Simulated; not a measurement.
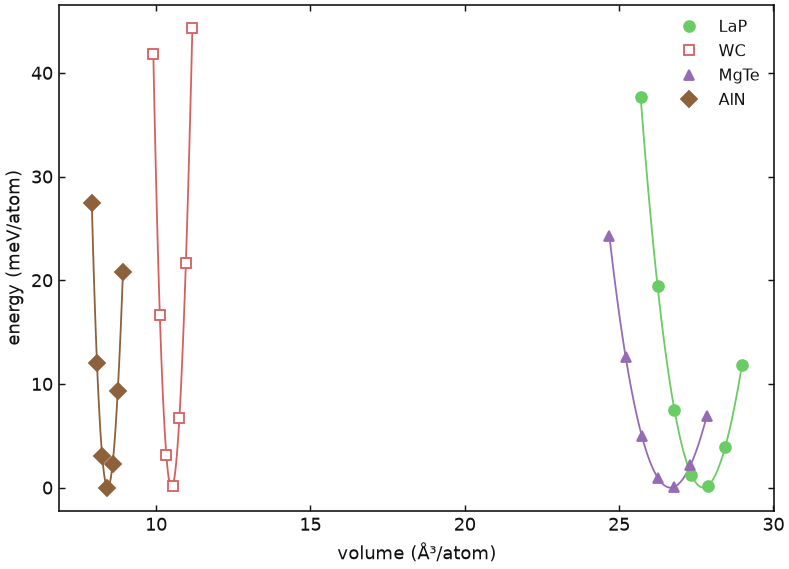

The figure shows the energy against volume, with one curve for each compound, for AlN, LaP, MgTe and WC (all in space group Fm-3m (No. 225)).

How it was computed, with an electronic-structure code: plane-wave DFT, no spin polarisation; energies at scaled volumes of the given cell, shape and fractions fixed, counted from the fit's minimum, third-order Birch-Murnaghan fit. Level: PBE.

```tsv
setting	value
occupations	Fermi–Dirac
smearing width	0.05 eV
potentials	built-in PAW
wave cutoff	420 eV
density cutoff	1680 eV
```

Settings that differ: LaP: k mesh 8×8×8; WC: k mesh 10×10×10; MgTe: k mesh 8×8×8; AlN: k mesh 11×11×11.

Q: Order the curves by fitted equilibrium volume, smallest first.

A: AlN 8.431, WC 10.499, MgTe 26.667, LaP 27.728 Å³/atom.

Q: Order the curves by fitted bulk modulus, smallest first.

A: MgTe 46.2, LaP 72.0, AlN 251.9, WC 365.2 GPa.

Run times: 4 timed runs behind this (PBE equation of state; inputs of 2 atoms) took 3 to 22 s of wall time each, on 1 to 2 threads of various Intel Xeon processors. The hosts were shared, so the times are rough. The program was a development build.
